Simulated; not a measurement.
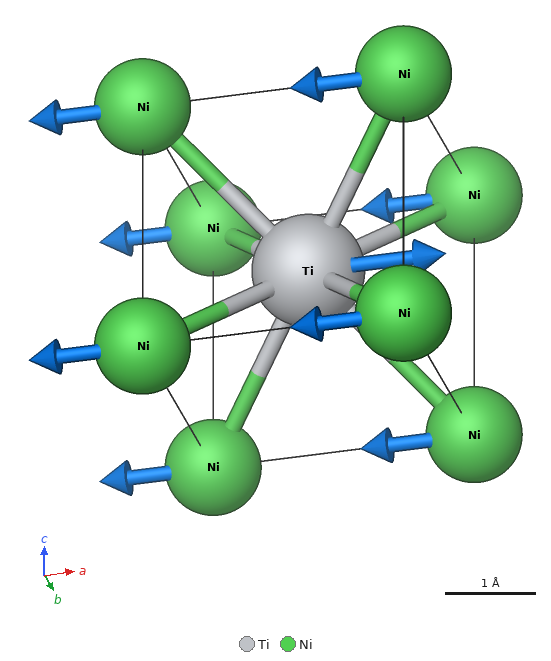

The lowest optical mode of solid TiNi, space group Pm-3m (No. 221), at the zone centre. Displacements are drawn as blue arrows; their common scale and sign are arbitrary. Style: ball-and-stick. Shown: the cell of the calculation, from a free direction.

Level of theory: DFT PBE, scalar-relativistic, plane waves, PAW. Set-up: plane-wave cutoff 420 eV; k-point mesh 18 × 18 × 18; occupations fermi dirac; smearing width 0.15 eV; no spin polarisation.

The frequencies depend somewhat on the k-mesh and the smearing.

### Is the structure stable against all modes at this point?

Yes: this softest mode has a real frequency, and so have all others here. That speaks for this wave vector alone: the rest of the zone isn't judged here. This is the T₁u mode (triply degenerate; one member of the set is drawn) at 195 cm⁻¹, the only optical level, infrared-active by symmetry. The Ti sublattice moves against the Ni sublattice, along a; the kinetic energy is shared as Ti 55 %, Ni 45 %. In this calculation the crystal has no gap, so free carriers would screen its infrared response.

Cost: the PBE phonon run behind this took 69 s of wall time on one thread of Arm Neoverse V2, with a peak memory of 1.2 GiB. Launch command: `dft run input.yaml --threads 1 --pin off --max-ram 2560MiB --backend cpu --events-out ev --progress --plain --runs-dir out`. The host was shared with other jobs. The program was a development build.
